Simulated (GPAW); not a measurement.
# MoS2 (R-3m) in GPAW: equation of state with LDA

Aim: the equation of state of MoS2 with LDA.

All numbers are computed with GPAW 26.7.0; they aren't measurements. Logs are shortened: lines on timing, memory, paths and dates and some standing lists are left out, and cuts for length are marked. The log counts tension as positive stress, the text compression.

## Step 1: The crystal as given

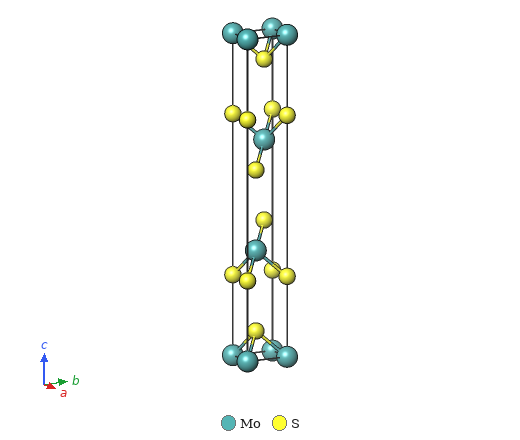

The structure, seen slightly off an axis (molybdenum teal, sulfur yellow).

Measurements of this composition are mostly on another form, of space group No. 194.

## Step 2: Equation of state, LDA

File run.py:

```python
from ase import Atoms
from ase.eos import EquationOfState
from ase.io import Trajectory
from ase.units import GPa
from gpaw import GPAW, PW

atoms = Atoms(['Mo', 'S', 'S'],
              cell=[[1.5855, 0.9153888518, 6.1149966667],
                    [-1.5855, 0.9153888518, 6.1149966667],
                    [0.0, -1.8307777036, 6.1149966667]],
              scaled_positions=[[0.0, 0.0, 0.0],
                                [0.25, 0.25, 0.25],
                                [0.75, 0.75, 0.75]],
              pbc=True)

traj = Trajectory('eos.traj', 'w')
volumes, energies = [], []
for x in [0.94, 0.96, 0.98, 1.0, 1.02, 1.04, 1.06]:
    a = atoms.copy()
    a.set_cell(atoms.cell * x**(1 / 3), scale_atoms=True)
    calc = GPAW(mode=PW(600),
                xc='LDA',
                kpts={'size': (7, 7, 7), 'gamma': True},
                occupations={'name': 'fermi-dirac', 'width': 0.05},
                nbands=25,
                convergence={'density': 1e-05, 'energy': 1e-05},
                maxiter=150,
                txt=f'eos-{x:.2f}.txt')
    a.calc = calc
    energies.append(a.get_potential_energy(force_consistent=True))
    volumes.append(a.get_volume())
    p = -a.get_stress()[:3].mean() / GPa
    calc.write(f'eos-{x:.2f}.gpw')
    traj.write(a)
    print(f'{x:.2f} {volumes[-1]:10.4f} A^3 {energies[-1]:14.6f} eV {p:9.3f} GPa', flush=True)

v0, e0, B = EquationOfState(volumes, energies, eos='birchmurnaghan').fit()
print(f'V0 = {v0:.4f} A^3, E0 = {e0:.6f} eV, B0 = {B / GPa:.2f} GPa')
```

Potentials or basis: the program's PAW data sets (release 1.2.1) made for this functional, pw.

The run is started by

```sh
$ OMP_NUM_THREADS=1 python run.py
```

Output:

```text
__  _  _
 | _ |_)|_||  |
 |__||  | ||/\| - 26.7.0

Input parameters:
  mode=PW(ecut=600.0),
  convergence={'density': 1e-05, 'energy': 1e-05},
  kpts=MonkhorstPack(size=(7, 7, 7), gamma=True),
  maxiter=150,
  nbands=25,
  occupations=Occupations(name='fermi-dirac', width=0.05),
  xc=XC(name='LDA')

Diagonalizing LCAO Hamiltonian
Converting LCAO to pw mode

       S

       S

       Mo

Atoms  # Å, Bohr magnetons
|   | symbol |         x |         y |         z |    initial magnetic moments |
|---|--------|-----------|-----------|-----------|-----------------------------|
| 0 |     Mo |  0.000000 |  0.000000 |  0.000000 | ( 0.0000,  0.0000,  0.0000) |
| 1 |      S | -0.000000 |  0.000000 |  4.492624 | ( 0.0000,  0.0000,  0.0000) |
| 2 |      S | -0.000000 | -0.000000 | 13.477873 | ( 0.0000,  0.0000,  0.0000) |

Unit cell  # Å
| periodic |         x |         y |        z |  lengths |    angles |
|----------|-----------|-----------|----------|----------|-----------|
|      yes |  1.553134 |  0.896702 | 5.990166 | 6.252870 | 28.764207 |
|      yes | -1.553134 |  0.896702 | 5.990166 | 6.252870 | 28.764207 |
|      yes |  0.000000 | -1.793404 | 5.990166 | 6.252870 | 28.764207 |

Number of symmetries: 12
Symmetry operations  # r_c * U_cc + t_c -> r_c
|    | kind |            matrix            |
|----|------|------------------------------|
|  0 |  E   |  1, 0, 0,  0, 1, 0,  0, 0, 1 |
|  1 |  σ   |  1, 0, 0,  0, 0, 1,  0, 1, 0 |
|  2 |  σ   |  0, 1, 0,  1, 0, 0,  0, 0, 1 |
|  3 |  C3  |  0, 1, 0,  0, 0, 1,  1, 0, 0 |
|  4 |  C3  |  0, 0, 1,  1, 0, 0,  0, 1, 0 |
|  5 |  σ   |  0, 0, 1,  0, 1, 0,  1, 0, 0 |
|  6 |  C2  |  0, 0,-1,  0,-1, 0, -1, 0, 0 |
|  7 |  S6  |  0, 0,-1, -1, 0, 0,  0,-1, 0 |
|  8 |  S6  |  0,-1, 0,  0, 0,-1, -1, 0, 0 |
|  9 |  C2  |  0,-1, 0, -1, 0, 0,  0, 0,-1 |
| 10 |  C2  | -1, 0, 0,  0, 0,-1,  0,-1, 0 |
| 11 |  i   | -1, 0, 0,  0,-1, 0,  0, 0,-1 |

BZ-sampling:
  Number of BZ points: 343
  Number of IBZ points: 44

  Monkhorst-Pack size: [7, 7, 7]
  Monkhorst-Pack shift: [0, 0, 0]

K-points  # in reciprocal-cell coordinates
|     |                                coordinates |     weight |
|-----|--------------------------------------------|------------|
|   0 | (  0.00000000,   0.00000000,   0.00000000) | 0.00291545 |
|   1 | (  0.14285714,   0.00000000,  -0.14285714) | 0.01749271 |
|   2 | (  0.14285714,   0.00000000,   0.00000000) | 0.01749271 |
|   3 | (  0.14285714,   0.14285714,  -0.14285714) | 0.01749271 |
|   4 | (  0.14285714,   0.14285714,   0.00000000) | 0.01749271 |
|   5 | (  0.14285714,   0.14285714,   0.14285714) | 0.00583090 |
|   6 | (  0.28571429,  -0.14285714,  -0.14285714) | 0.01749271 |
|   7 | (  0.28571429,   0.00000000,  -0.28571429) | 0.01749271 |
|   8 | (  0.28571429,   0.00000000,  -0.14285714) | 0.03498542 |
|   9 | (  0.28571429,   0.00000000,   0.00000000) | 0.01749271 |
| ... |                                            |            |
|  43 | (  0.42857143,   0.42857143,   0.42857143) | 0.00583090 |

Plane wave coefficients: 1697
Cutoff: 600.0 eV

Spin-components: 1 (collinear spins)
Bands:           25
Projectors:      16
Spin-degeneracy: 2
Datatype:        complex128

Parallelization:
  kpt:    1
  domain: 1
  band:   1

Density:
  Valence electrons: 26.0
  Components: 1
  Grid points: [36 36 36]
  Charge: 0.0  # |e|

Potential:
  Grid points: [36 36 36]

species:
  Mo:
    name:    Molybdenum
    Z:       42.0
    valence: 14
    core:    28
    charge:  0.0  # [|e|]
    compensation charges:
      type: gauss
      rc: 0.38  # [Å]
      lmax: 2
    cutoffs:
      filter: 2.16  # [Å]
      core: 1.42  # [Å]
    projectors
    | kind |    occ | energy [eV] | rcut [Å] |
    |------|--------|-------------|----------|
    |   4s |  2.000 |     -64.384 |    1.238 |
    |   5s |  1.000 |      -4.319 |    1.238 |
    |   4p |  6.000 |     -38.595 |    1.296 |
    |   5p |  0.000 |      -1.161 |    1.296 |
    |   4d |  5.000 |      -3.933 |    1.296 |
    |    d |        |      23.278 |    1.296 |

    Using partial waves for Mo as LCAO basis

  S:
    name:    Sulfur
    Z:       16.0
    valence: 6
    core:    10
    charge:  0.0  # [|e|]
    compensation charges:
      type: gauss
      rc: 0.24  # [Å]
      lmax: 2
    cutoffs:
      filter: 1.77  # [Å]
      core: 1.66  # [Å]
    projectors
    | kind |    occ | energy [eV] | rcut [Å] |
    |------|--------|-------------|----------|
    |   3s |  2.000 |     -17.278 |    0.974 |
    |   3p |  4.000 |      -7.106 |    0.979 |
    |    s |        |       9.933 |    0.974 |
    |    p |        |      20.105 |    0.979 |
    |    d |        |       0.000 |    0.900 |

    Using partial waves for S as LCAO basis

Reference energy: -131668.980924  # eV

eigensolver:
  PPCG
  Converge bands: occupied
  niter=2

density mixing:
  MSR1-Mixer
  Pratt-step length: 0.05
  Maximum mixing coefficient: 0.75
  Old densities: 10
  SVD Regularization: 0.005
  Good broyden scale: 1.0
  Trust region scale: 1.0
  Backstep threshold: 4.0
  History deletion threshold: 6.0
  Fourier metric: weight=20.0, sigma=0.015

occupation numbers:
  Fermi-Dirac:
    width: 0.0500  # eV

poisson solver:
  ecut: 4800.0  # eV

xc functional:
  name: None

convergence criteria:
- Maximum integral of absolute [dens]ity change: 1e-05 electrons / valence electron
- Maximum [total energy] change in last 3 cyles: 1e-05 eV / valence electron
- Maximum integral of absolute [eigenst]ate change: 4e-08 eV^2 / valence electron
maximum number of iterations: 150

SCF iterations
|iter     | |      energy | eigst |  dens |
|---------|-|-------------|-------|-------|
|iter:   1| |  -25.510280 | +0.44 |       |
|iter:   2| |  -25.021408 | -1.54 | -1.00 |
|iter:   3| |  -23.952642 | -1.28 | -1.07 |
|iter:   4| |  -23.911891 | -2.50 | -1.55 |
|iter:   5| |  -23.905937 | -3.30 | -1.89 |
|iter:   6| |  -23.904834 | -4.18 | -2.42 |
|iter:   7| |  -23.904661 | -5.07 | -2.90 |
|iter:   8| |  -23.904672c| -6.08 | -3.42 |
|iter:   9| |  -23.904671c| -7.81c| -4.31 |
|iter:  10| |  -23.904671c| -8.08c| -4.96 |
|iter:  11| |  -23.904671c| -8.88c| -5.74c|

Converged in 11 steps
Energy contributions relative to reference atoms: (reference = -131668.980924)

Energy contributions:
  Kinetic:          15.226727
  Coulomb:         -17.302724
  Zero:             -0.186684
  External:          0.000000
  Xc:              -21.634345
  Entropy:          -0.015290
  Spinorbit:         0.000000
  ----------------------------
  Free energy:     -23.912316
  Extrapolated:    -23.904671

dipole moment: (-0.000000, 0.000000, -67.301862)  # |e|*Ang

Fermi level: 9.167
Eigenvalues  # (at kpt = [0.000, 0.000, 0.000])
| band index |      eig [eV] | occ [0-2] |
|------------|---------------|-----------|
|          0 |       -52.581 |     2.000 |
|        ... |               |           |
|          7 |         4.622 |     2.000 |
|          8 |         4.622 |     2.000 |
|          9 |         7.306 |     2.000 |
|         10 |         7.650 |     2.000 |
|         11 |         7.911 |     2.000 |
|         12 |         7.911 |     2.000 |
[... 8 lines left out ...]
|         21 |        19.572 |     0.000 |
|         22 |        21.511 |     0.000 |
|        ... |               |           |
|         24 |        21.799 |     0.000 |

No gap
No difference between direct/indirect transitions

Stress tensor  # eV/Ang^3
|         x |         y |         z |
|-----------|-----------|-----------|
| -0.054060 |  0.000000 | -0.000000 |
| -0.000000 | -0.054060 |  0.000000 |
| -0.000000 |  0.000000 | -0.088788 |

# Writing to eos-0.94.gpw (mode='')
```

Run time: 11 min. Hardware: 1 thread of Arm Neoverse V2, shared host; peak memory 0.45 GiB.

Results:

```yaml
Equilibrium_volume: 17.74 Å³/atom
Bulk_modulus_at_fixed_shape_and_positions: 151 GPa
Pressure_derivative_of_the_bulk_modulus: 4.3
```

Energy against volume, from the lowest point:
| volume (Å³/atom) | energy (meV/atom) |
| --- | --- |
| 16.685 | 33.32 |
| 17.040 | 14.20 |
| 17.395 | 3.38 |
| 17.750 | 0.00 |
| 18.105 | 3.34 |
| 18.460 | 12.71 |
| 18.815 | 27.50 |

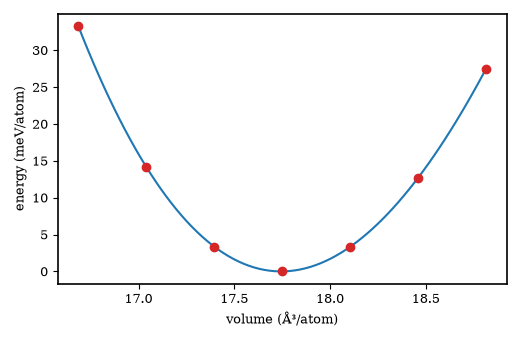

E(V) and its fit.

Caveat: the cell was scaled at fixed shape and fractional positions, which overstates the stiffness of a crystal with free parameters, most of all of layers and chains; the program warned that so skewed a cell can give wrong results.
